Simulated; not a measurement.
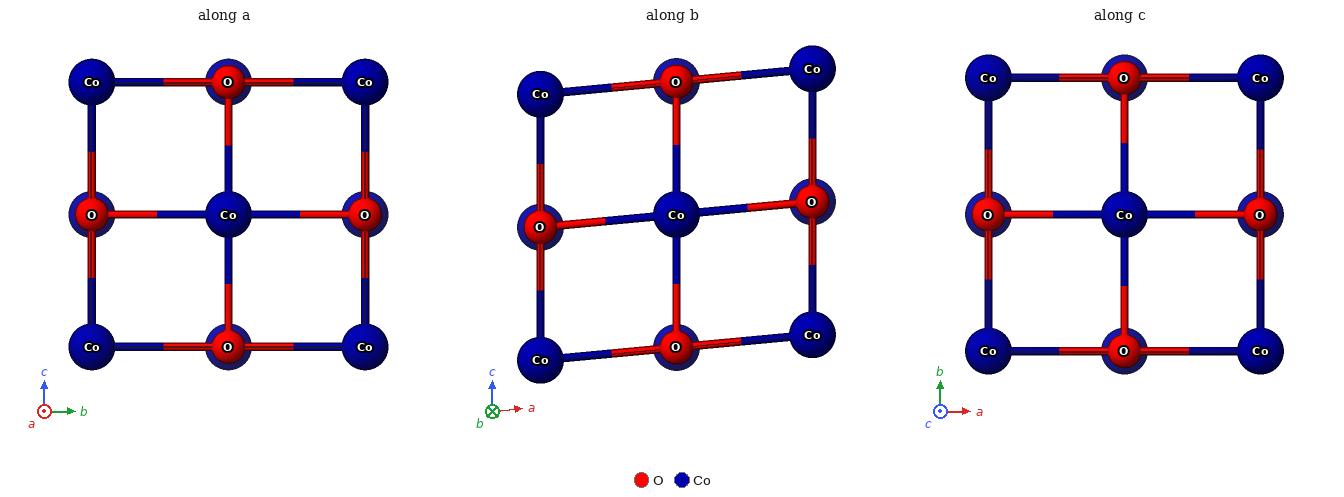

Structure drawing (ball-and-stick), viewed along the a axis, along the b axis and along the c axis. The drawn cell (a repeat of the simulation cell) is drawn as a box.

Unit-cell dimensions: a = 4.214 Å, b = 4.214 Å, c = 4.103 Å, α = 90.00°, β = 84.65°, γ = 90.00°.

A stick is drawn for Co–O up to 2.50 Å (cut-off distances).

The composition is CoO.

Q: What is O bonded to?

A: Each O has six Co in an octahedral arrangement at about 2.1 Å.

Q: Does the bonding give isolated units, chains, sheets or a framework?

A: The bonds build a three-dimensional framework.

Q: Which ideal structure underlies this cell?

A: Strictly the space group is C2/m (No. 12, within 0.01 Å). It is a distorted form of a face-centred cubic structure, space group Fm-3m (No. 225) within 0.45 Å: rock salt (NaCl type).

The cell started as a measured structure from the Crystallography Open Database. The cell was then strained or its atoms displaced on purpose. It went into a calculation with the program.

The PBEsol single point behind this (2 atoms in its input) took 22 s of wall time on 2 threads of Arm Neoverse V2, with a peak memory of 0.61 GiB. The host was shared with other jobs. The program was a development build.
